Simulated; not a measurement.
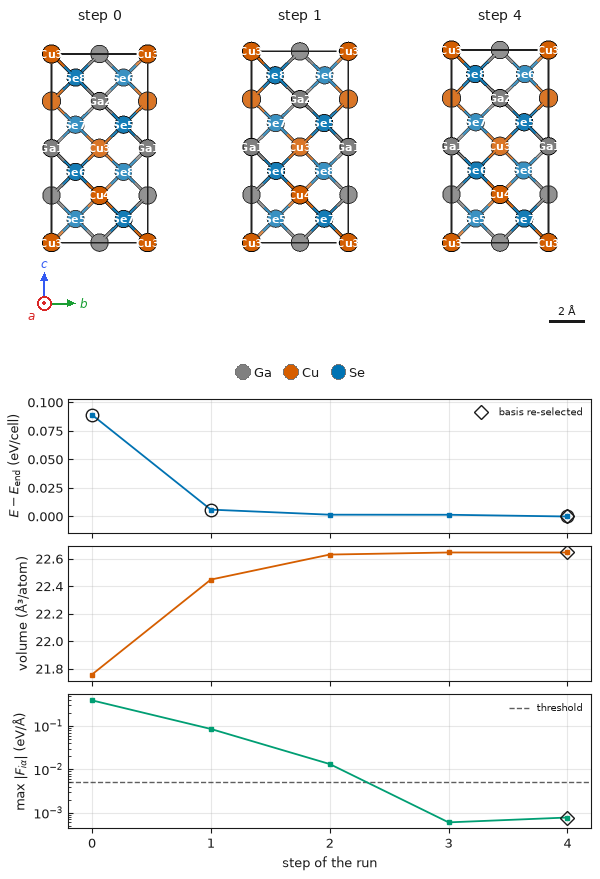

Frames of a relaxation of solid GaCuSe2 (built on the measured structure type), marked on the history of the run. Style: ball-and-stick. Shown: the conventional cell (2 times the calculation's cell), along the a axis. Lengths and directions refer to the drawn axes.

Level of theory: DFT, PBE, plane waves, PAW. Set-up: plane-wave cutoff 420 eV; k-point mesh 6 × 6 × 6; occupations fermi dirac; smearing width 0.02 eV; no spin polarisation; cell and atoms relaxed; force threshold 0.005 eV/Å.

What happens along the run?

Answer. The largest moves relative to the cell, 0.039 Å, are those of Se5, Se6, Se7 and Se8. Se5 goes along −a. Ga and Cu stay in place. Cell: a = b 5.619 → 5.673 Å (+1.0 %), c 11.026 → 11.260 Å (+2.1 %). Volume +4.1 %. Among the contacts that change: Ga1–Se5 2.416 → 2.471 Å, Cu3–Se5 2.420 → 2.430 Å. The space group stays I-42d (No. 122). Over 3 accepted moves (4 points after the start) the energy falls by 89.2 meV per cell of the calculation. The largest force component goes from 0.39 to 0.00078 eV/Å. The pressure goes from 2.84 to −0.01 GPa. The SCF was repeated once at an unchanged geometry on a basis and grid sized afresh for the cell, which shifted the energy by 1.5 meV per cell of the calculation at most. The run took 63 s on 2 threads of AMD EPYC 7R13 Processor (Zen 3), with other jobs on the host, peak memory 0.91 GiB. Energy changes below include the shifts from bases selected anew. From step 0 to 1: Se atoms move most (0.03 Å), volume +3.2 %, energy −83.1 meV per cell of the calculation. From step 1 to 4: volume +0.9 %, energy −6.0 meV per cell of the calculation.

```json
{"step": "0", "E − E(0), meV/atom": "0.00", "largest force component, eV/Å": "0.3905", "pressure, GPa": "2.84", "volume, Å³/atom": "21.759", "note": ""}
{"step": "1", "E − E(0), meV/atom": "-10.39", "largest force component, eV/Å": "0.0855", "pressure, GPa": "0.56", "volume, Å³/atom": "22.449", "note": ""}
{"step": "2", "E − E(0), meV/atom": "-10.95", "largest force component, eV/Å": "0.0133", "pressure, GPa": "0.05", "volume, Å³/atom": "22.631", "note": ""}
{"step": "3", "E − E(0), meV/atom": "-10.96", "largest force component, eV/Å": "0.0006", "pressure, GPa": "0.00", "volume, Å³/atom": "22.646", "note": ""}
{"step": "4", "E − E(0), meV/atom": "-11.15", "largest force component, eV/Å": "0.0008", "pressure, GPa": "-0.01", "volume, Å³/atom": "22.646", "note": "same geometry, new basis"}
```
